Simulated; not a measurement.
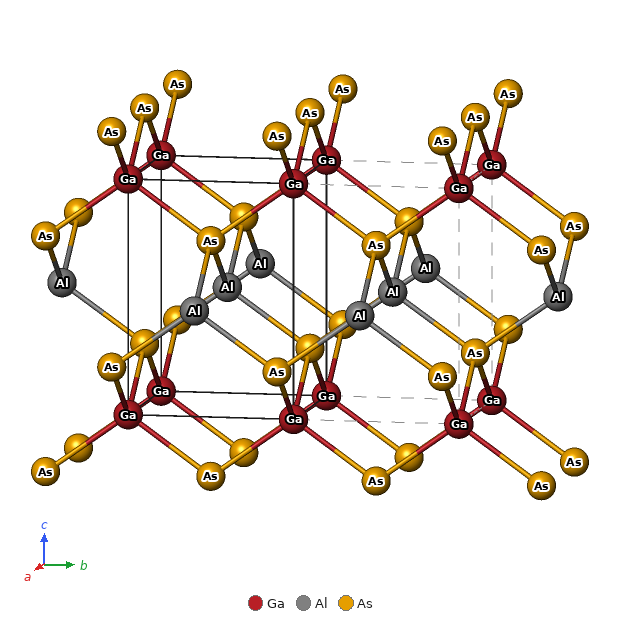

System AlGaAs₂ (space group P-4m2, No. 115); source of the atomic positions: the end point of a relaxation with DFT PBE, scalar-relativistic, plane waves, PAW.

Bonds are taken as Al–As below 2.8 Å and As–Ga below 2.8 Å; no other contact counts. The graph is simplified in the usual way: terminal and isolated atoms are pruned, two-connected atoms become edges.

> What kind of net remains, and which atoms are its nodes?

A uninodal 4-connected, three-periodic net: Ga, Al and As are 4-connected nodes.

> Which named net is it?

It is the dia net, known from diamond, zinc blende and cristobalite.

> Is the net interpenetrated?

It is a single net, without interpenetration.

> Give the point symbol of each node (shortest cycle at each angle).

Ga, Al and As: 6⁶.

> Give the first eight terms of the coordination sequence (nodes one, two, three … edges away).

Ga, Al and As: 4, 12, 24, 42, 64, 92, 124, 162.

The simplified net, drawn on the atoms' positions. Nodes are coloured by element. Short stubs are edges that leave the cut-out.

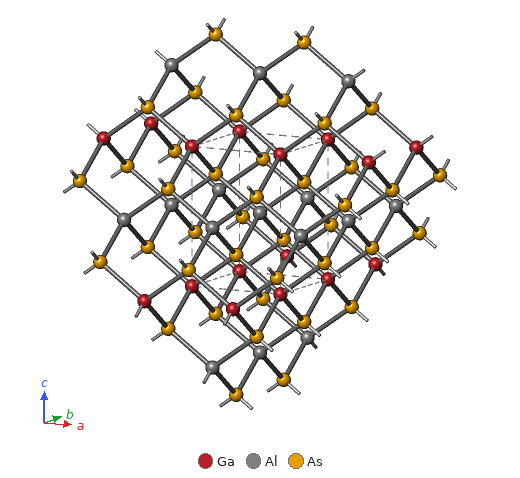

Run time: the PBE cell relaxation behind this (8 atoms in its input) took 2.5 min of wall time on one thread of Intel Xeon Platinum 8259CL (Skylake/Cascade Lake), with a peak memory of 0.71 GiB. Command: `dft run input.yaml --threads 1 --pin off --max-ram 2560MiB --backend cpu --events-out ev --progress --plain --runs-dir out`. The host was shared, and the program was a development build.
